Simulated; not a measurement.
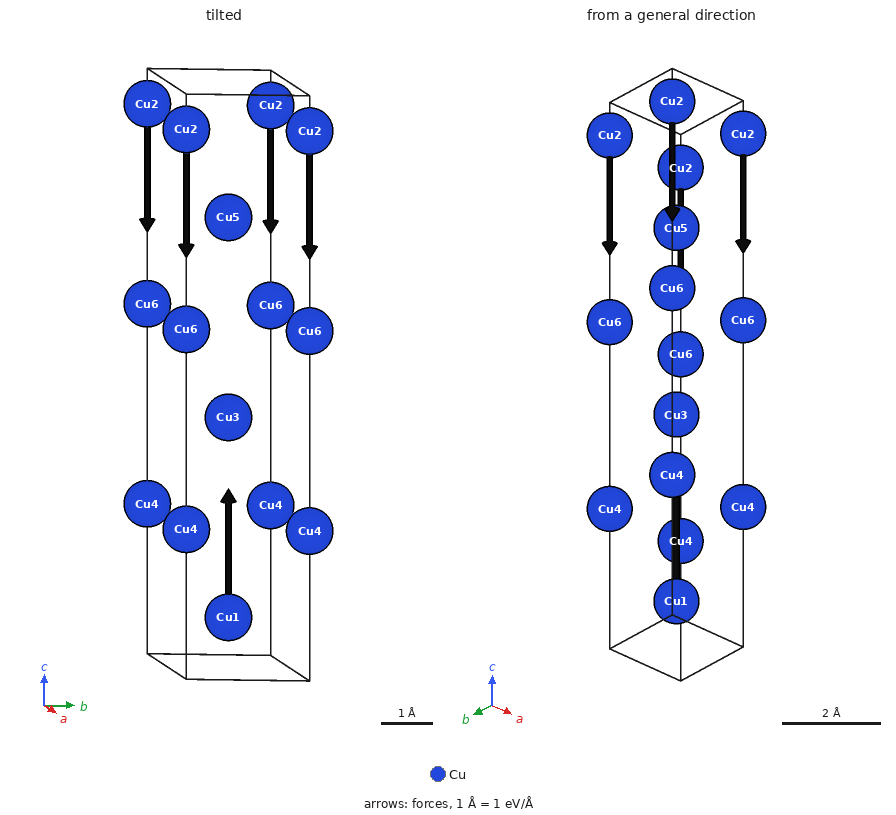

A spheres-only rendering, viewed slightly off an axis and from a general direction. The simulation cell is outlined; an atom on or near a face, edge or corner is repeated at each equivalent position. The arrows are the computed forces on the atoms.

System: Cu. Electronic-structure method: DFT r2SCAN, scalar-relativistic, plane waves, PAW. Parameters: plane waves up to 500 eV, a 20×20×4 grid in reciprocal space, Gaussian smearing of 0.15 eV, no spin polarisation.

Question: Is this an equilibrium geometry?

Answer: No. The atoms still feel forces of up to about 2.2 eV/Å, far above a usual threshold of 0.01 to 0.03 eV/Å.

Question: Which atom carries the strongest force?

Answer: Cu1 and Cu2, about 2.2 eV/Å.

The initial geometry was a structure listed in the Materials Project. The crystal was then opened or pressed together across a cut. A calculation with the program used it as input.

The r2SCAN single point behind this (6 atoms in its input) took 1.8 min of wall time on 2 threads of Intel Xeon Platinum 8259CL (Skylake/Cascade Lake), with a peak memory of 1.5 GiB. The host was shared, so the time is rough. The program was a development build.
